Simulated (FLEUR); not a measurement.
**HfB: 5 runs along one coordinate**

System: HfB (2 atoms in the cell).
Method: Kohn-Sham DFT of a periodic cell, BLYP, all-electron, no spin polarisation (FLEUR MaX-R8.1 (later development tree)).

The 5 runs differ only in the geometry, by an even scaling of the cell at fixed fractional positions. The structure derives from an entry of the Crystallography Open Database.

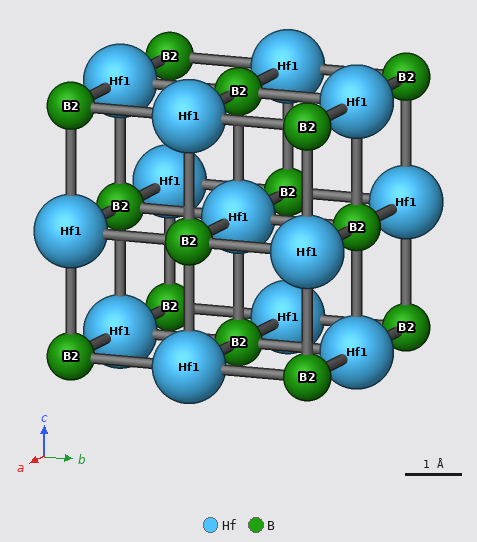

Figure 1. The structure of run 3 (ball-and-stick view of the cell 4 times as large as that of the calculation, set on its symmetry axes, seen slightly off an axis; atoms are numbered from 1 in the order of the input). An atom can appear more than once, as a periodic image.

### Input of run 3
```
<?xml version="1.0" encoding="UTF-8" standalone="no"?>
<fleurInput fleurInputVersion="0.39">
   <comment>
      HfB                                                                                                 
   </comment>
   <calculationSetup>
      <cutoffs Kmax="4.8" Gmax="14.9" GmaxXC="14.9" numbands="0"/>
      <scfLoop itmax="60" minDistance="0.00001" maxIterBroyd="15" imix="Anderson" alpha="0.05" precondParam="0.0" spinf="2.0" sdNocoIR="T"/>
      <coreElectrons ctail="T" frcor="F" kcrel="0" coretail_lmax="0"/>
      <xcFunctional name="LibXC" relativisticCorrections="F">
         <LibXCName exchange="gga_x_b88" correlation="gga_c_lyp"/>
      </xcFunctional>
      <magnetism jspins="1"/>
      <soc l_soc="F" theta="0.0" phi="0.0" spav="F"/>
      <expertModes spex="0" secvar="F"/>
      <geometryOptimization l_f="F" forcealpha="1.0" forcemix="BFGS" epsdisp="0.00001" epsforce="0.00001"/>
      <ldaU l_linMix="F" mixParam="0.05" spinf="1.0"/>
   </calculationSetup>
   <cell>
      <bzIntegration valenceElectrons="29.0" mode="hist" fermiSmearingEnergy="0.00183747">
         <kPointListSelection listName="default-1"/>
         <!-- k-points included here -->
         <xi:include xmlns:xi="http://www.w3.org/2001/XInclude" href="kpts.xml"> </xi:include>
      </bzIntegration>
      <!-- symmetry operations included here -->
      <xi:include xmlns:xi="http://www.w3.org/2001/XInclude" href="sym.xml"> </xi:include>
      <bulkLattice scale="1.0000000000">
         <bravaisMatrix>
            <row-1>    0.0000000000000000     4.3652673478260002     4.3652673478260002</row-1>
            <row-2>    4.3652673478260002     0.0000000000000000     4.3652673478260002</row-2>
            <row-3>    4.3652673478260002     4.3652673478260002     0.0000000000000000</row-3>
         </bravaisMatrix>
      </bulkLattice>
   </cell>
   <atomSpecies>
      <species name="Hafnium (Hf)" element="Hf" atomicNumber="72">
         <mtSphere radius="2.42" gridPoints="827" logIncrement="0.016"/>
         <atomicCutoffs lmax="10" lnonsphr="10"/>
         <electronConfig flipSpins="F">
            <coreConfig>(1s1/2) (2s1/2) (2p1/2) (2p3/2) (3s1/2) (3p1/2) (3p3/2) (4s1/2) (3d3/2) (3d5/2) (4p1/2) (4p3/2) (4d3/2) (4d5/2)</coreConfig>
            <valenceConfig>(5s1/2) (5p1/2) (5p3/2) (6s1/2) (4f5/2) (4f7/2) (5d3/2) (5d5/2)</valenceConfig>
            <stateOccupation state="(5d3/2)" spinUp="0.400000" spinDown="0.400000"/>
            <stateOccupation state="(5d5/2)" spinUp="0.600000" spinDown="0.600000"/>
         </electronConfig>
         <energyParameters s="6" p="6" d="5" f="4"/>
         <lo type="SCLO" l="0" n="5" eDeriv="0"/>
         <lo type="SCLO" l="1" n="5" eDeriv="0"/>
         <lo type="SCLO" l="2" n="5" eDeriv="2"/>
         <lo type="SCLO" l="3" n="4" eDeriv="2"/>
      </species>
      <species name="Boron (B)" element="B" atomicNumber="5">
         <mtSphere radius="1.5" gridPoints="513" logIncrement="0.02"/>
         <atomicCutoffs lmax="8" lnonsphr="8"/>
         <electronConfig flipSpins="F">
            <coreConfig>(1s1/2)</coreConfig>
            <valenceConfig>(2s1/2) (2p1/2) (2p3/2)</valenceConfig>
            <stateOccupation state="(2p1/2)" spinUp="0.166667" spinDown="0.166667"/>
            <stateOccupation state="(2p3/2)" spinUp="0.333333" spinDown="0.333333"/>
         </electronConfig>
         <energyParameters s="2" p="2" d="3" f="4"/>
         <lo type="SCLO" l="0" n="2" eDeriv="2"/>
         <lo type="SCLO" l="1" n="2" eDeriv="2"/>
         <lo type="SCLO" l="2" n="3" eDeriv="2"/>
      </species>
   </atomSpecies>
   <atomGroups>
      <atomGroup species="Hafnium (Hf)">
         <relPos label="                   1">1.000/2.000 1.000/2.000 1.000/2.000</relPos>
         <force calculate="T" relaxXYZ="TTT"/>
      </atomGroup>
      <atomGroup species="Boron (B)">
         <relPos label="                   2">.0000000000 .0000000000 .0000000000</relPos>
         <force calculate="T" relaxXYZ="TTT"/>
      </atomGroup>
   </atomGroups>
   <output dos="F" band="F" slice="F">
      <checks vchk="F" cdinf="F"/>
      <bandDOS minEnergy="-.5*Htr" maxEnergy="0.5*Htr" sigma="0.015" storeEVData="T"/>
      <vacuumDOS vacdos="F" integ="F" star="F" nstars="0" locx1="0.0" locy1="0.0" locx2="0.0" locy2="0.0" nstm="0" tworkf="0.0"/>
      <unfoldingBand unfoldBand="F" supercellX="1" supercellY="1" supercellZ="1"/>
      <plotting iplot="0" polar="F">
         <plot TwoD="T" vec1="  1.0  0.0  0.0" vec2="  0.0  1.0  0.0" vec3="  0.0  0.0  1.0" zero="  0.0  0.0  0.0" file="plot"/>
      </plotting>
      <chargeDensitySlicing numkpt="0" minEigenval="0.0" maxEigenval="0.0" nnne="0" pallst="F"/>
      <specialOutput eonly="F"/>
      <moessbauerParams electricFieldGradient="T" isomerShift="T" coreHyperfine="T" valenceHyperfine="T"/>
      <magneticCircularDichroism mcd="F" energyLo="-10.0" energyUp="0.0"/>
   </output>
  <!-- We include the file relax.xml here to enable relaxations (see documentation) -->
  <xi:include xmlns:xi="http://www.w3.org/2001/XInclude" href="relax.xml"> <xi:fallback/> </xi:include>
</fleurInput>
```

Command:
```bash
inpgen -f crystal.txt -profile fastHighL; fleur_MPI
```

Run 4 has the same physical settings and fractional positions; its lattice vectors (Å) are:
```
   0.000000    2.340398    2.340398
   2.340398    0.000000    2.340398
   2.340398    2.340398    0.000000
```

### Results, with one run withheld

| run | volume per atom (Å³) | free energy per atom, from the lowest run given (meV) |
| --- | --- | --- |
| 1 | 11.587 | 344.66 |
| 2 | 11.833 | 263.73 |
| 3 | 12.326 | 132.49 |
| 4 | 12.819 | ? |
| 5 | 13.066 | 0.00 |

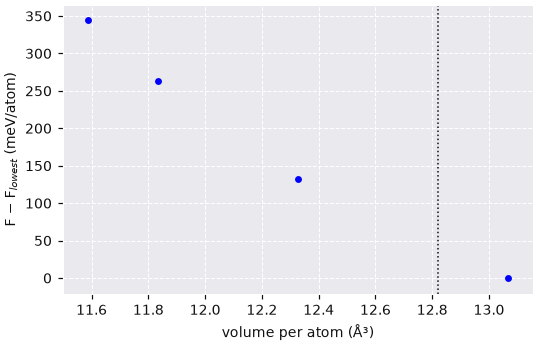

Figure 2. Free energy per atom of the runs given; the dotted line marks run 4.

Estimate the energy of run 4 from the others.

A quadratic polynomial in V^(−2/3) (the Birch–Murnaghan form), fitted to the 4 runs given, misses them by at most 0.03 meV per atom. With x = V^(−2/3) − 0.18888 Å⁻², it reads F = 166.86 + 24157 x + 5.5642e+05 x² (meV per atom). At run 4 it gives 36.59 meV per atom, and the run itself gives 36.54. The fit has no minimum inside this range.

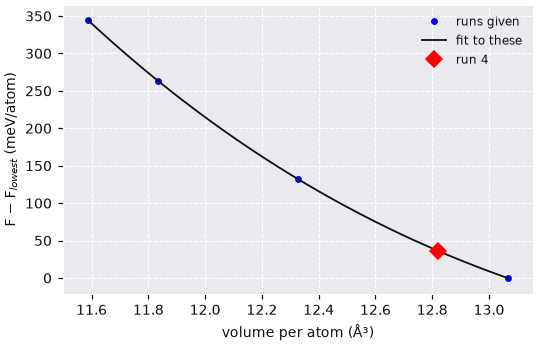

Figure 3. The fit and the withheld run.

### End of the output (run 4)
```
[...]

 Iteration:    10   Distance:       0.02775804 me/bohr^3
Nuclear radius smaller than smallest radial mesh point for atom type 2 -- skipping its core isomer shift
Nuclear radius smaller than smallest radial mesh point for atom type 2 -- skipping its isomer shift

 Iteration:    11   Distance:       0.02945635 me/bohr^3
Nuclear radius smaller than smallest radial mesh point for atom type 2 -- skipping its core isomer shift
Nuclear radius smaller than smallest radial mesh point for atom type 2 -- skipping its isomer shift

 Iteration:    12   Distance:       0.00300556 me/bohr^3
Nuclear radius smaller than smallest radial mesh point for atom type 2 -- skipping its core isomer shift
Nuclear radius smaller than smallest radial mesh point for atom type 2 -- skipping its isomer shift

 Iteration:    13   Distance:       0.00117790 me/bohr^3
Nuclear radius smaller than smallest radial mesh point for atom type 2 -- skipping its core isomer shift
Nuclear radius smaller than smallest radial mesh point for atom type 2 -- skipping its isomer shift

 Iteration:    14   Distance:       0.00012787 me/bohr^3
Nuclear radius smaller than smallest radial mesh point for atom type 2 -- skipping its core isomer shift
Nuclear radius smaller than smallest radial mesh point for atom type 2 -- skipping its isomer shift

 Iteration:    15   Distance:       0.00001673 me/bohr^3
Nuclear radius smaller than smallest radial mesh point for atom type 2 -- skipping its core isomer shift
Nuclear radius smaller than smallest radial mesh point for atom type 2 -- skipping its isomer shift

 Iteration:    16   Distance:       0.00001468 me/bohr^3
Nuclear radius smaller than smallest radial mesh point for atom type 2 -- skipping its core isomer shift
Nuclear radius smaller than smallest radial mesh point for atom type 2 -- skipping its isomer shift

 Iteration:    17   Distance:       0.00000620 me/bohr^3

 ********************************************************************
 Run finished successfully
 Stop message:
   all done
 ********************************************************************
```

Notes: Spin–orbit coupling is left out, which matters for Hf.

Time and hardware: 5 timed runs behind this (BLYP equation of state; inputs of 2 atoms) took 23 to 30 s of wall time each (median 25 s), on one thread of Intel Xeon 6975P-C (Granite Rapids). The hosts were shared, so the times are rough.
